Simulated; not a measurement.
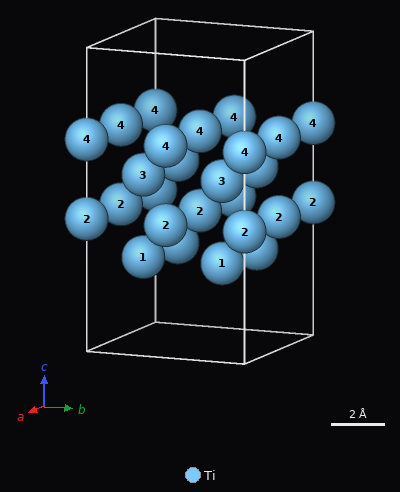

Fig. 1: The structure as given in the input (spheres-only view of the 2 × 2 repeat of the cell, with the vacuum cut short, seen slightly off an axis; atoms are numbered from 1 in the order of the input).

**Single-point calculation of Ti**

The run: single-point calculation of Ti (slab, 4 atoms in the cell). Method and program: DFT PBE, scalar-relativistic, plane waves, PAW, no spin polarisation.

The structure derives from an entry of the Crystallography Open Database. Figures and captions count atoms from 1; the log counts them from 0 in places.

**What the program printed**
```
Engine: dft, aarch64-unknown-linux-gnu
Pseudopotentials: kind: paw
Pseudopotential: Ti, paw, valence charge 12, recommended cutoff 420 eV (normal), Ti.paw
Functional definition: PBE
  parameter kappa = 0.804
  parameter beta = 0.06672455060314922
  exchange = pbe_x(kappa = kappa, mu = beta*pi^2/3)
  correlation = pbe_c(beta = beta)
Crystal: 4 atoms, lattice volume = 213.872 Å³
Basis set: ecut = 420 eV, 4227 PW (Γ), exchange–correlation on 48×48×270 points (8 copies of the dense FFT grid, shifted against one another)
Bands: 29, of which v1, the nominal top of the filled ones, is band 24 counted from 1 (23 counted from 0)
Symmetry: 8 space group operations
Space group: P4mm (ITA 99), of the structure as read, at distance tolerance 6.0e-5 Å
k-points: 15 of 64
Non-local potential: Ti, projectors of the file, l = 0: 3, l = 1: 2, l = 2: 3, l = 3: 1
PAW form: soft (Blöchl's): semilocal exchange-correlation on the pseudo side does not see the compensation charge
PAW one-centre angular grid: Ti, 590 points (default); XC on 64 Gauss nodes
Initial density: superposition of atomic densities (neutral atoms: chi_scale 0, normalization atom), corrected by the library's trained network
Initial wavefunctions: pseudopotential atomic-orbital guess
Functional: x = pbe(κ = 0.804, μ = 0.2195149727645171), c = pbe(β = 0.06672455060314922)
SCF iter   1: F=—  HF=-9996.212700 eV  |F-HF|=—  |Δ(HF+E_count)|=         —  Δρ=1.04e-2  dr2=1.30e0  ethr=1.77e-3  p=-0.001 e·Å  D=-9.69e-4 V/Å  ΔV_dip=0.02 eV  dr2_dipole=2.84e-2  V_vac-E_F(+/−)=3.44/3.42 eV  ⟨swp⟩=7.5  Hψ=2020  notcnv=0
efield: sawtooth ramp at fractional position 0.7942 (placed from the atoms, in the widest stretch of the axis that holds none; the zero of the levels goes with the place), width 0.0400; the density the first Hamiltonian is built on has a dipole p = -0.001 e·Å; the dipole correction subtracts the counter field D = -9.69e-4 V/Å, which shifts the + side's vacuum level by +0.02 eV against the − side's; the planar-averaged density in the ramp window peaks in size at 7.5e-5 e/Å³
preconditioner: auto → LDOS  [metal: Δε(μ)=0.017 eV  Ē_g=2.042 eV  σ=0.100 eV  W_gap=0.09  n_scr=32 (ndim 8)  ℏωp=10.2 eV  f_vac=0.574  D(μ)=8.04/eV (n_scr^D=60)  β→1.0]
SCF iter   2: F=—  HF=-9996.180092 eV  |F-HF|=—  |Δ(HF+E_count)|=   3.26e-2  Δρ=3.02e-3  dr2=8.82e-2  ethr=1.77e-3  p=-0.003 e·Å  D=-2.43e-3 V/Å  ΔV_dip=0.05 eV  dr2_dipole=3.90e-3  V_vac-E_F(+/−)=3.25/3.20 eV  ⟨swp⟩=1.9  Hψ=598  notcnv=0  defer=1
SCF iter   3: F=—  HF=-9996.179092 eV  |F-HF|=—  |Δ(HF+E_count)|=   1.00e-3  Δρ=8.87e-4  dr2=5.75e-3  ethr=1.84e-4  p=-0.001 e·Å  D=-5.82e-4 V/Å  ΔV_dip=0.01 eV  dr2_dipole=2.94e-4  V_vac-E_F(+/−)=3.28/3.27 eV  ⟨swp⟩=2.0  Hψ=515  notcnv=0  defer=1
SCF iter   4: F=—  HF=-9996.179206 eV  |F-HF|=—  |Δ(HF+E_count)|=   1.15e-4  Δρ=3.12e-4  dr2=2.28e-4  ethr=1.20e-5  p=-0.001 e·Å  D=-6.93e-4 V/Å  ΔV_dip=0.01 eV  dr2_dipole=1.16e-5  V_vac-E_F(+/−)=3.27/3.25 eV  ⟨swp⟩=2.1  Hψ=538  notcnv=0  defer=1
SCF iter   5: F=—  HF=-9996.179182 eV  |F-HF|=—  |Δ(HF+E_count)|=   2.48e-5  Δρ=6.69e-5  dr2=1.65e-5  ethr=4.74e-7  p=-0.001 e·Å  D=-5.47e-4 V/Å  ΔV_dip=0.01 eV  dr2_dipole=1.29e-6  V_vac-E_F(+/−)=3.26/3.25 eV  ⟨swp⟩=2.1  Hψ=653  notcnv=0  defer=1
SCF iter   6: F=—  HF=-9996.179171 eV  |F-HF|=—  |Δ(HF+E_count)|=   1.03e-5  Δρ=3.18e-5  dr2=2.81e-6  ethr=3.43e-8  p=-0.001 e·Å  D=-4.89e-4 V/Å  ΔV_dip=0.01 eV  dr2_dipole=8.91e-9  V_vac-E_F(+/−)=3.26/3.25 eV  ⟨swp⟩=2.8  Hψ=726  notcnv=0
SCF iter   7: F=—  HF=-9996.179172 eV  |F-HF|=—  |Δ(HF+E_count)|=   2.89e-7  Δρ=8.19e-6  dr2=2.29e-7  ethr=5.85e-9  p=-0.001 e·Å  D=-4.81e-4 V/Å  ΔV_dip=0.01 eV  dr2_dipole=3.87e-9  V_vac-E_F(+/−)=3.25/3.24 eV  ⟨swp⟩=2.3  Hψ=665  notcnv=0
SCF iter   8: F=-9996.179172 eV  HF=-9996.179172 eV  |F-HF|=3.12e-8  |Δ(HF+E_count)|=   1.44e-7  Δρ=2.82e-6  dr2=5.36e-8  ethr=2.08e-10  p=-0.001 e·Å  D=-4.81e-4 V/Å  ΔV_dip=0.01 eV  dr2_dipole=1.61e-9  V_vac-E_F(+/−)=3.25/3.24 eV  ⟨swp⟩=8.4  Hψ=1771  notcnv=0
SCF 1 converged in 8 iterations: F = -9996.179172 eV  dr2 = 5.36e-8
  greatest PAW one-centre occupation: 0.999 electrons in one spin orbital (limit 2), on the Ti atom at site 1 (counted from 0), in its partial waves of l = 0
```

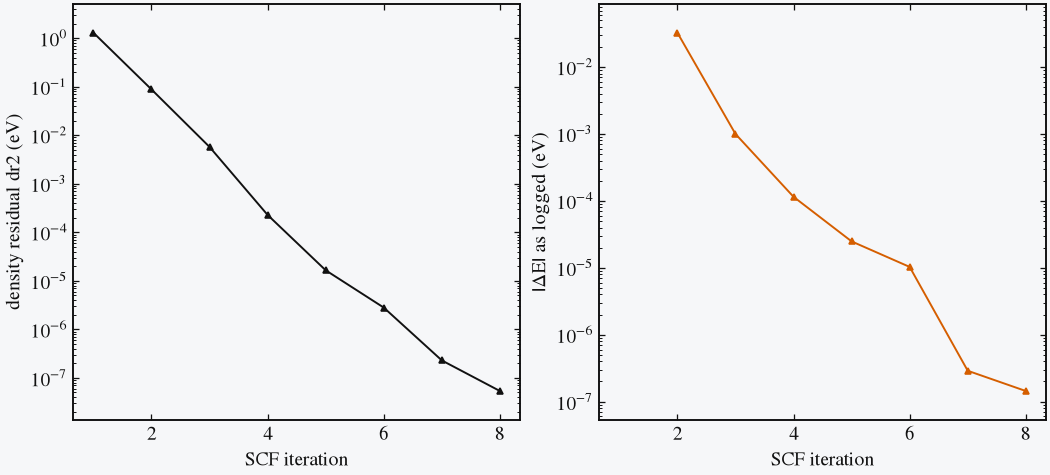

Fig. 2: Convergence of the self-consistent field: density residual dr2 and size of the energy change against the SCF iteration. The residual falls at every step.

```
SCF converged after 8 iterations
Free energy (F): -9996.179172 eV
Harris-Foulkes:  -9996.179172 eV  (|F-HF|=3.12e-8)
Internal energy: -9996.140512 eV  (E = F + TS)
E sigma→0 (E₀):  -9996.159842 eV
Entropy (-TS):   -0.038660 eV (-9.665 meV/atom)
Fermi energy:    2.204434 eV
Dipole field:    D = -0.000533 V/Å  (p = -0.000630 e·Å, saw-weighted, corrected)
Work function:   Φ+ = 3.2536 eV   Φ− = 3.2428 eV
Levels:          The Fermi level and band energies are counted from a zero that moves with the ramp; work functions are not
--- Per-component energies (eV) ---
  E_band       = -1156.434383
  E_kinetic    = 1085.483802
  E_local      = -35225.301580  (includes V_loc(G=0)·N_el)
  E_nonlocal   = 35.892842
  E_hartree    = 17058.007238
  E_xc         = -386.275996
  E_vxc        = -482.871318  (∫ρ·V_xc dr)
  E_paw        = -4191.635676  (= ΣΔE_a)
  E_vpaw       = -685.618507  (= ΣTr[D̂ρ^β])
  E_aug_tail   = 0.000506  (compensation charges beyond the density's cutoff)
  E_efield     = 0.000000  (sawtooth field / dipole correction)
  E_vefield    = 0.000740  (∫n·V_field dr)
  E_ewald      = 11627.688353
  E_smearing   = -0.038660  (= −TS)
  E_closure    = 0.000000  (closes the sum)
  Σ components = -9996.179172   (vs F -9996.179172, Δ=0.00e0)
--- Forces (eV/Å), atoms counted from 1 ---
  atom   1  Ti     0.00000000     0.00000000     0.57062386
  atom   2  Ti    -0.00000000     0.00000000    -0.53121698
  atom   3  Ti     0.00000000     0.00000000     0.02857221
  atom   4  Ti    -0.00000000     0.00000000    -0.06795015
  max |Σ_I F_I| component: 2.89e-5 eV/Å
--- Band table (eV; the first three rows and the last of 15) ---
  k-point 0: bands = ["-54.8257", "-54.6980", "-54.0958", "-53.9207", "-31.1930", "-31.0684", "-30.9937", "-30.9937", "-30.8899", "-30.8899", "-30.4571", "-30.3464", "-30.3464", "-30.1769", "-30.0447", "-30.0447", "-3.0616", "-1.4997", "0.0705", "0.2809", "0.3481", "1.3320", "2.4083", "2.5229", "2.9004", "3.1170", "3.1170", "3.2382", "3.2447"]
  k-point 1: bands = ["-54.8237", "-54.6954", "-54.0909", "-53.9243", "-31.1946", "-31.0719", "-31.0142", "-30.9894", "-30.9126", "-30.8837", "-30.4493", "-30.3796", "-30.3393", "-30.1528", "-30.0588", "-30.0568", "-2.8043", "-1.2876", "0.1923", "0.3794", "0.5013", "1.3781", "2.3916", "2.4712", "2.7714", "2.8140", "3.0460", "3.2085", "3.3481"]
  k-point 2: bands = ["-54.8187", "-54.6892", "-54.0781", "-53.9342", "-31.1991", "-31.0849", "-31.0602", "-30.9790", "-30.9628", "-30.8685", "-30.4462", "-30.4295", "-30.3184", "-30.1197", "-30.0902", "-30.0849", "-2.0844", "-0.7420", "0.3359", "0.5466", "0.9107", "1.6934", "2.1477", "2.3743", "2.4821", "2.5445", "2.9930", "3.2462", "3.3254"]
  k-point 14: bands = ["-54.8018", "-54.6703", "-54.0448", "-53.9416", "-31.1557", "-31.1216", "-31.1216", "-31.0316", "-31.0292", "-31.0292", "-30.4820", "-30.4820", "-30.3461", "-30.2763", "-30.0767", "-30.0767", "0.2868", "0.2909", "1.3304", "1.3670", "1.5164", "1.5164", "1.8362", "1.8362", "2.0709", "2.0709", "3.9417", "3.9417", "4.1724"]
```

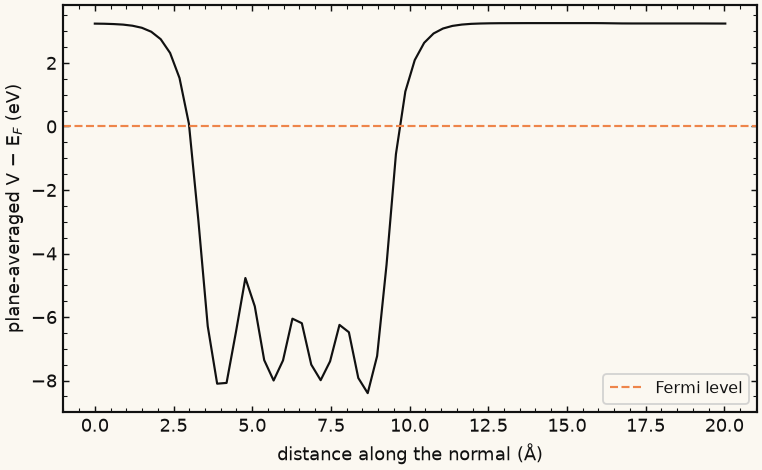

Fig. 3: Plane average of the electrostatic potential energy of an electron across the cell, from the Fermi level. The vacuum level lies 3.25 eV above the Fermi level.

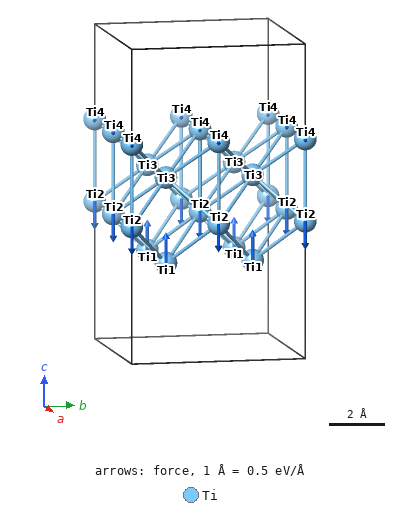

Fig. 4: Forces on the atoms as blue arrows (ball-and-stick view of the 2 × 2 repeat of the cell, with the vacuum cut short, seen slightly off an axis; atoms are numbered from 1 in the order of the input); the smallest are left out. The largest act on Ti1 (0.57 eV/Å); Ti2 (0.53 eV/Å). The geometry is not a stationary point of this energy.

The run was set up as follows.

**Input file**
```yaml
crystal:
  lattice:
    - [3.2555055358, 0.0, 0.0]
    - [0.0, 3.2555055358, 0.0]
    - [0.0, 0.0, 20.1798089193]
  atoms:
    - { symbol: Ti, position: [0.5, 0.5, 0.1982179324] }
    - { symbol: Ti, position: [0.0, 0.0, 0.2788803794] }
    - { symbol: Ti, position: [0.5, 0.5, 0.3551905201] }
    - { symbol: Ti, position: [0.0, 0.0, 0.4301234444] }
basis:
  ecutwfc: 420
kpoints:
  mp_grid: { grid: [8, 8, 1] }
hamiltonian:
  xc: pbe
scf:
  occupations: { method: gaussian, width: 0.1 }
output:
  forces: true
  eigenvalues: true
efield:
  axis: 3
  dipole_correction: true
  ramp_width: 0.04
```

Launch command:
```bash
dft run input.yaml --threads 1 --pin off --max-ram 3072MiB --backend cpu --events-out ev --progress --plain --runs-dir out
```

**Results in brief**

```tsv
quantity	value
outcome	converged
electrons treated	48
free energy	−9996.1792 eV
work function, top face	3.25 eV
work function, bottom face	3.24 eV
Fermi energy	2.204 eV
gap on the k-point mesh	none (metallic)
work function (upper face)	3.25 eV
largest force (length of the vector)	0.571 eV/Å
hardware	1 thread of Arm Neoverse V1, 24 GiB of memory available, shared host
wall time	6.7 s
peak memory	0.37 GiB
```
